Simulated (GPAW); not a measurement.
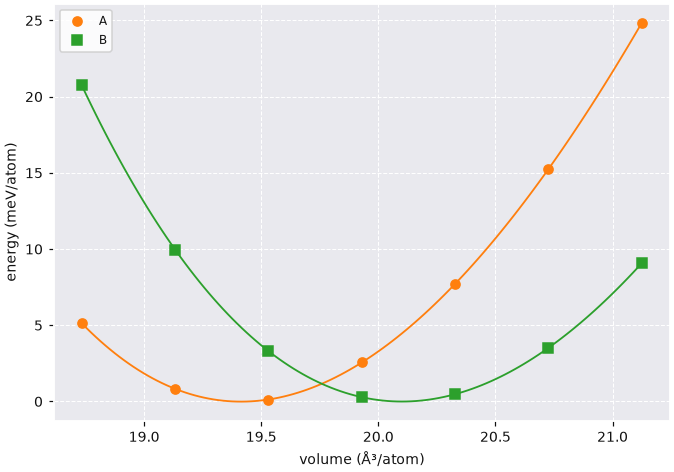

The figure compares two calculations of the energy against volume, each curve from its own zero. The first is for Ga, space group Cmcm (No. 63).

The cell holds 4 atoms.

Method: PAW DFT in plane waves, on a grid or in atomic orbitals, no spin polarisation; energies at scaled volumes of the given cell, shape and fractions fixed, counted from the fit's minimum, third-order Birch-Murnaghan fit (GPAW 26.7.0). Level: r2SCAN.

- k mesh: 6×6×5
- occupations: Fermi–Dirac
- smearing width: 0.05 eV
- potentials: GPAW PAW data sets (gpaw data 1.2.1)
- wave cutoff: 600 eV
- program settings: basis pw

In the second, the level changes from r2SCAN to LDA.

**Which of A and B is the second calculation, and what did the change do?**

A. The equilibrium volume falls from 20.10 to 19.41 Å³/atom (−3.4 %) and the bulk modulus rises from 61.8 to 63.8 GPa (+3.2 %).

For r2SCAN, limits of the calculation: the atomic fractions, and in a volume scan the shape, are frozen while scaling, which makes layered, chain and framework solids too stiff.

For LDA, limits of the calculation: the atomic fractions, and in a volume scan the shape, are frozen while scaling, which makes layered, chain and framework solids too stiff.

V0 and the bulk modulus come from third-order Birch–Murnaghan fits.

Wall times with 4 atoms in the input: LDA equation of state, 2.1 min on one thread of Intel Xeon 6975P-C (Granite Rapids); r2SCAN equation of state, 16 min on one thread of Intel Xeon Platinum 8488C (Sapphire Rapids). Each time covers all that its run computed. The hosts were shared with other jobs, which can slow a run.
